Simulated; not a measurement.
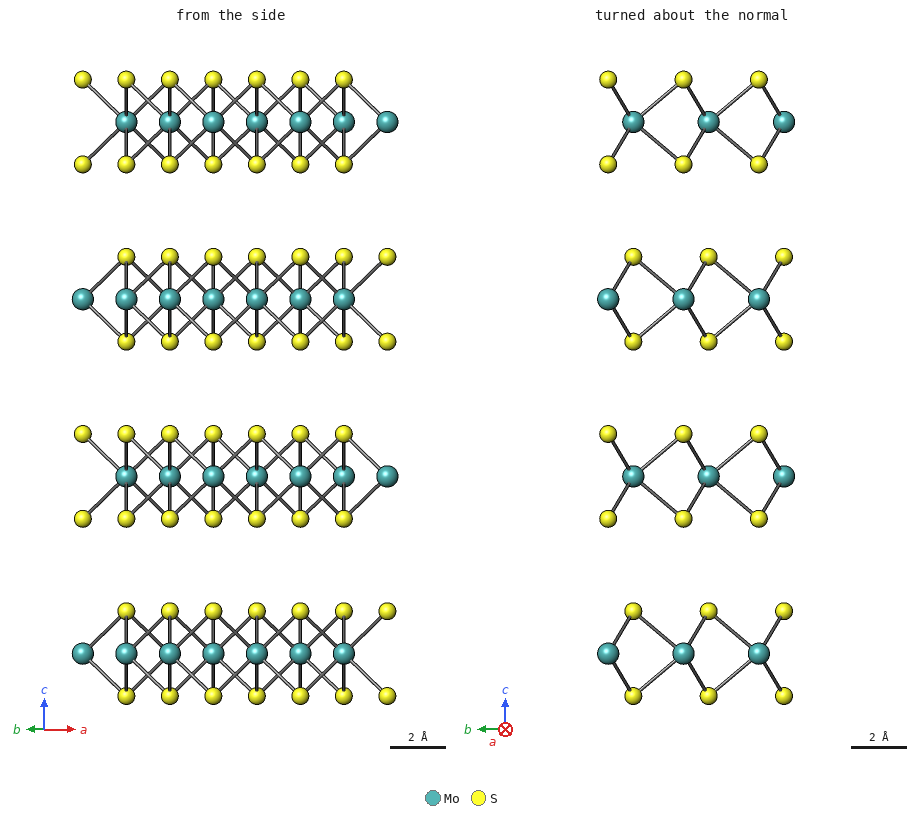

A ball-and-stick picture of a periodic slab, seen from the side and turned about the normal. The surface normal points up in side views; the vacuum is left out. 3×3 cells are drawn in the plane, with atoms at the edges repeated.

The cell holds 4 Mo, 8 S.

How is each face terminated?

Answer. The top face ends in S, the bottom face in S. The two faces are alike.

Give the thickness from the bottom atom to the top atom.

Answer. About 23 Å from the lowest to the highest atom.

What layers make up the slab, from top to bottom?

Answer. Twelve planes: S / Mo / S / S / Mo / S / S / Mo / S / S / Mo / S.

Its origin is a structure listed in the Materials Project. It was relaxed at fixed volume with DFT r2SCAN, scalar-relativistic, plane waves, PAW.

Run time: the r2SCAN fixed-volume relaxation behind this (12 atoms in its input) took 1.8 min on 2 threads of Intel Xeon 6975P-C (Granite Rapids), with a peak memory of 1.4 GiB. The host was shared, and the program was a development build.
